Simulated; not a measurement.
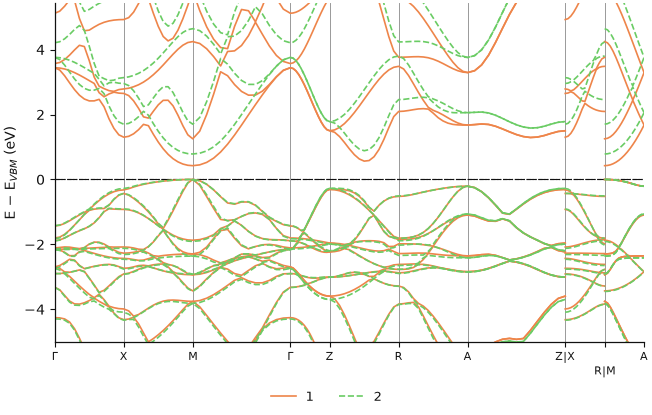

Band structures of PtS, space group P4_2/mmc (No. 131), 4 atoms in the cell (a = 3.494 Å, c = 6.116 Å (tetragonal axes)), by two methods on the same cell. Each is counted from its own valence-band top.

Question: Which curve is which? The methods: PBEsol, r2SCAN.

Answer: 1 is PBEsol; 2 is r2SCAN. PBEsol gives a gap of 0.42 eV along the path and r2SCAN gives a gap of 0.78 eV along the path.

Settings. PBEsol: built-in PAW, no spin polarisation, no spin-orbit coupling, 8×8×5 k mesh, 420 eV cutoff, Fermi-Dirac smearing of 0.05 eV. r2SCAN: built-in PAW, no spin polarisation, no spin-orbit coupling, 8×8×5 k mesh, 500 eV cutoff, Fermi-Dirac smearing of 0.05 eV.

Spin-orbit coupling is left out, which matters for Pt. The PAW data sets were made with another functional. LDA, GGA and most meta-GGA functionals understate gaps. The cell comes from a database of computed structures, and whether it is the stable form of this composition wasn't checked.

Wall time of the runs with 4 atoms in the input: PBEsol band structure, 19 s; r2SCAN band structure, 30 s. They ran on 2 threads of Intel Xeon at 2.5 GHz (Skylake/Cascade Lake). This isn't a like-for-like benchmark. The hosts were shared, so the times are rough. The program was a development build.
